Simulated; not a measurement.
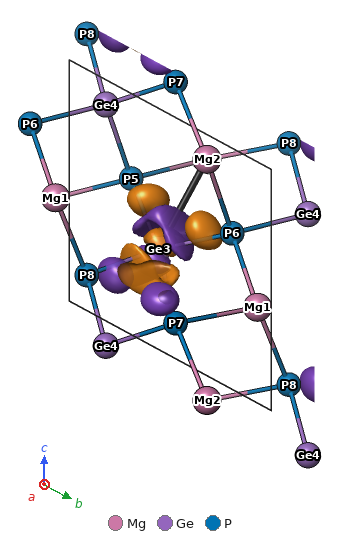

The picture shows: MgGeP₂. Ge3 was moved by 0.10 Å along [1 1 2] in the axes of the cell drawn (arrow, not to scale). Change of the density less the rigid motion of the neutral atom's own density: orange surfaces at +0.008 and purple ones at −0.008 e/Å³, in the cell of the calculation (origin moved) seen along the a axis.

Space group I-42d. The cell comes from a database of computed structures, not from a measurement.

Theory: DFT PBE, scalar-relativistic, plane waves, PAW.

In a PAW calculation such maps are meaningful between the atoms, not at the nuclei.

Input file:

```
crystal:
  lattice:
    - [5.7592835372, 0.0, 0.0]
    - [0.0, 5.7592835372, 0.0]
    - [-2.8796417686, -2.8796417686, 5.3120331278]
  atoms:
    - { symbol: Mg, position: [0.5, 0.5, 0.0] }
    - { symbol: Mg, position: [0.75, 0.25, 0.5] }
    - { symbol: Ge, position: [0.0094125919, 0.0094125919, 0.0188251838] }
    - { symbol: Ge, position: [0.25, 0.75, 0.5] }
    - { symbol: P, position: [0.90543686, 0.875, 0.25] }
    - { symbol: P, position: [0.34456314, 0.375, 0.25] }
    - { symbol: P, position: [0.625, 0.09456314, 0.75] }
    - { symbol: P, position: [0.125, 0.65543686, 0.75] }
basis:
  ecutwfc: 500
  fft_grid_basis: typed
kpoints:
  mp_grid: { grid: [8, 8, 8] }
hamiltonian:
  xc: pbe
  pseudopotentials: { kind: paw }
scf:
  occupations: { method: gaussian, width: 0.05 }
output:
  forces: true
  stress: true
  eigenvalues: true
  bader: true
  write_density: true
  volumetric_format: npy
```

Command:

```sh
dft run input.yaml --threads 2 --pin off --max-ram 4096MiB --backend cpu --events-out ev --progress --plain --runs-dir out
```

The picture shows the cell of the calculation (origin moved) (a = 5.76 Å, b = 5.76 Å, c = 6.69 Å, α = 115.48°, β = 115.48°, γ = 90.00°).

Q: How do the electrons respond beyond following the atom?

A: About 0.11 e is rearranged in the cell. Outside the cores the largest gain, 0.02 e/Å³, lies 1.0 Å from a phosphorus nucleus and 1.4 Å from a germanium one, and the largest loss lies there too, on other sides.

Q: What restoring force does the calculation give for this move?

A: The force on it changes by 1.22 eV/Å along the move, against it: a stiffness of about 12 eV/Å² for this sublattice shift.

Run times: of two timed runs behind this (inputs of 8 atoms), the shorter took 2.2 min of wall time and the longer 3.2 min, on 2 threads of Arm Neoverse N1. The hosts were shared with other jobs. The program was a development build.
